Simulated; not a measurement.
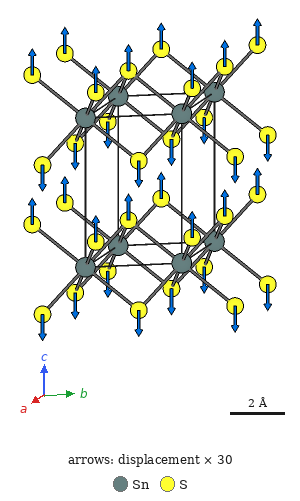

This is a relaxation of solid SnS₂ (set up in P-3m1). The starting structure is drawn; blue arrows show the displacements (the part carried along by the change of the cell is left out), magnified 30 times.

A ball-and-stick model of the cell of the calculation, seen slightly off an axis.

The calculation used an electronic-structure code, DFT LDA, scalar-relativistic, plane waves, PAW; settings changed.

Input file:
```yaml
crystal:
  lattice:
    - [3.6322974527, 0.0, 0.0]
    - [-1.8161487263, 3.1456618682, 0.0]
    - [0.0, 0.0, 5.6986094008]
  atoms:
    - { symbol: Sn, position: [0.0, 0.0, 0.0] }
    - { symbol: S, position: [0.6666666667, 0.3333333333, 0.2574471913] }
    - { symbol: S, position: [0.3333333333, 0.6666666667, 0.7425528087] }
basis:
  ecutwfc: 420
kpoints:
  mp_grid: { grid: [12, 12, 6] }
hamiltonian:
  xc: lda
scf:
  occupations: { method: fixed }
  algorithm: direct_min
output:
  forces: true
  eigenvalues: true
  stress: true
relax:
  adjacent_minimum: "off"
  f_tol: 0.001
  max_steps: 60
  cell: { stress_tol: 0.02, p_target: 1.0 }
```

Run as
```bash
dft run input.yaml --threads 1 --pin off --max-ram 3072MiB --backend cpu --events-out ev --progress --plain --runs-dir out
```

Question: Which element moves most?

Answer: Sulfur: up to 0.034 Å, against 0.000 Å for tin.

Question: Describe the change and its energy.

Answer: The largest moves relative to the cell, 0.034 Å, are those of S2 and S3. S3 goes along −c. Sn stays in place. The volume changes by −2.9 %, with a = b 3.632 → 3.622 Å (−0.3 %), c 5.699 → 5.564 Å (−2.4 %). Some distances before and after: Sn1–S2 2.559 → 2.554 Å. The space group stays P-3m1 (No. 164). Over 4 accepted moves (6 points after the start) the energy rises by 1.9 meV per atom. With the target pressure of 1 GPa, the enthalpy E + pV changes by −2.1 meV per atom. The largest force component goes from 0.0003 to 0.00028 eV/Å. Pressure: 0.00 GPa at the start and 1.00 GPa at the end. The line search rejected the trial step at point 1 of the run. The SCF was repeated once at an unchanged geometry on a basis and grid sized afresh for the cell, which shifted the energy by 0.2 meV per atom at most.

Time and hardware: the run behind this (3 atoms in its input) took 1.7 min on one thread of Intel Xeon Platinum 8488C (Sapphire Rapids), with a peak memory of 0.57 GiB. The host was shared, and the program was a development build.
